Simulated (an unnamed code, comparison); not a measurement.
System: NbB₂ (AlB2-type hexagonal), space group P6/mmm (No. 191).

Method: density functional and related methods for the ideal system with static nuclei, beside a published experiment (unnamed code).

The measurement: X-ray diffraction, Cu K-alpha; polycrystalline, solid state reaction at 1700 C.

Settings: LDA: 420 eV, k mesh 15×15×12, own relaxed cell; PBEsol: 420 eV, k mesh 15×15×12, own relaxed cell; r2SCAN: 500 eV, k mesh 15×15×12, own relaxed cell.

What does the calculation give for the lattice constant c (P6/mmm, standard setting) by several levels of theory beside the measured value? The cases: LDA; PBEsol; r2SCAN.

The measured value is 3.267 Å. Nearest: LDA. From nearest to farthest: LDA 3.279 (+0.4 %); PBEsol 3.293 (+0.8 %); r2SCAN 3.328 (+1.9 %) (values in Å). All levels lie above the measurement.

| source | lattice constant (Å) |
| --- | --- |
| LDA | 3.279 |
| PBEsol | 3.293 |
| r2SCAN | 3.328 |
| measured | 3.267 |

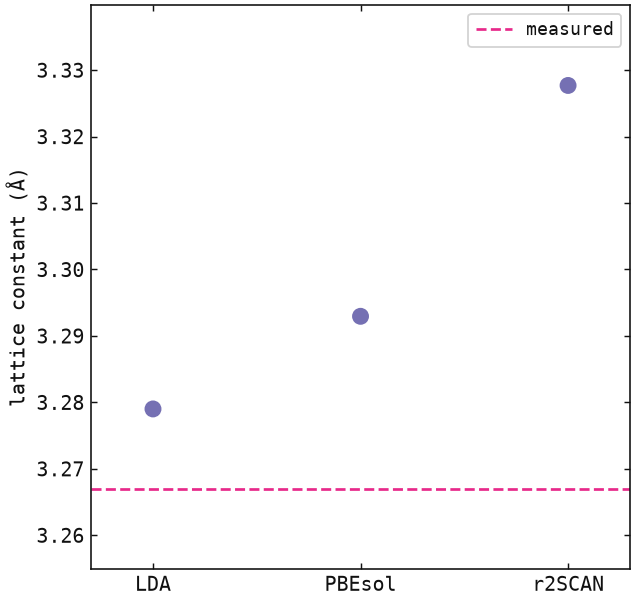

Keep in mind: about the measurement and the calculation: same hexagonal cell edge along the stacking axis, which is sensitive to the boron-to-niobium ratio of the sample.

Notes kept with the whole set of runs made for this paper; some concern runs or levels that aren't shown here:
- A check of the database entry that serves as start cell says: an axis about 1.2 % long against later determinations. It is no reference to that extent; relaxed levels don't depend on it.
- No plain PBE (with or without D3, U or spin-orbit coupling) level is shown for this crystal: those runs are withheld from this collection, and values built on them are left out with them.

Wall-clock times with 3 atoms in the input, where recorded: PBEsol cell relaxation, 17 s on one thread (processor not recorded); LDA cell relaxation, 19 s on one thread of Arm Neoverse V1; r2SCAN cell relaxation, 29 s on one thread of Arm Neoverse V2. Launch command: `dft run input.yaml --threads 1 --pin off --max-ram 2560MiB --backend cpu --events-out ev --progress --plain --runs-dir out`. Each time covers all that its run computed. Some hosts were shared with other jobs. The unnamed code was a development build.
